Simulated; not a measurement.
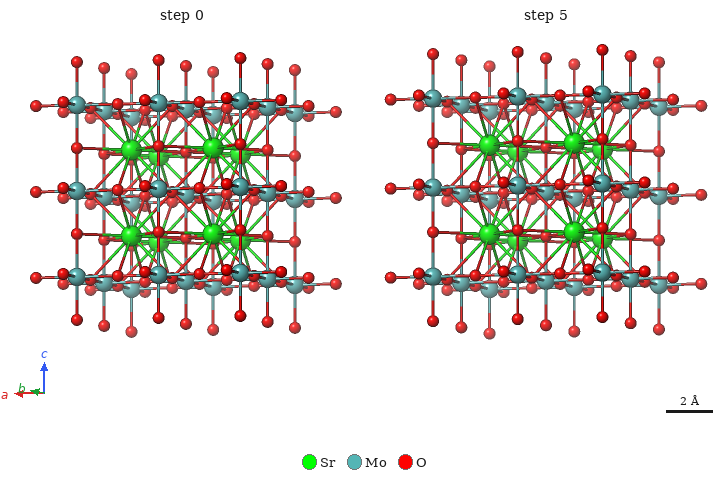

The structure of solid SrMoO₃ (a generated structure, set up in Pm-3m) (coarse preliminary run) before (left) and after (right) a relaxation, at one scale.

Style: ball-and-stick. Shown: the cell of the calculation, repeated 2 × 2 × 2 with one cell outlined, from a free direction.

Case: V → Mo on all its sites, cell and atoms relaxed.

Method: DFT PBEsol, scalar-relativistic, plane waves, PAW.

Input
```yaml
crystal:
  lattice:
    - [3.8148629508, 0.0, 0.0]
    - [0.0, 3.8148629508, 0.0]
    - [0.0, 0.0, 3.8148629508]
  atoms:
    - { symbol: Sr, position: [0.5, 0.5, 0.5] }
    - { symbol: Mo, position: [0.0, 0.0, 0.0], spin: 0.21 }
    - { symbol: O, position: [0.5, 0.0, 0.0] }
    - { symbol: O, position: [0.0, 0.5, 0.0] }
    - { symbol: O, position: [0.0, 0.0, 0.5] }
basis:
  ecutwfc: 420
kpoints:
  mp_grid: { grid: [6, 6, 6] }
hamiltonian:
  xc: pbesol
scf:
  occupations: { method: gaussian, width: 0.1 }
output:
  forces: true
  stress: true
  eigenvalues: true
  populations: true
magnetization:
  spin_polarized: true
relax:
  adjacent_minimum: "off"
  f_tol: 0.05
  max_steps: 60
  cell: { stress_tol: 0.5 }
```

Run as
```bash
dft run input.yaml --threads 1 --pin off --max-ram 2560MiB --backend cpu --events-out ev --progress --plain --runs-dir out
```

Question: Describe what moved and what it gained.

Answer: The energy falls by 95.8 meV per atom in 3 accepted moves (5 points after the start). All forces vanish by symmetry, so only the cell relaxes. The pressure goes from 27.08 to 0.06 GPa. The SCF was repeated twice at an unchanged geometry on a basis and grid sized afresh for the cell, which shifted the energy by 8.4 meV per atom at most. No atom moves by more than 0.005 Å relative to the cell. Cell: a = b = c 3.815 → 3.952 Å (+3.6 %). Volume +11.2 %. Some distances before and after: Sr1–Mo2 3.304 → 3.423 Å, Sr1–O3 2.698 → 2.795 Å, Mo2–O3 1.907 → 1.976 Å. The space group stays Pm-3m (No. 221). Cost: 28 s on 1 thread of Arm Neoverse V1, with other jobs on the host, peak memory 0.36 GiB.
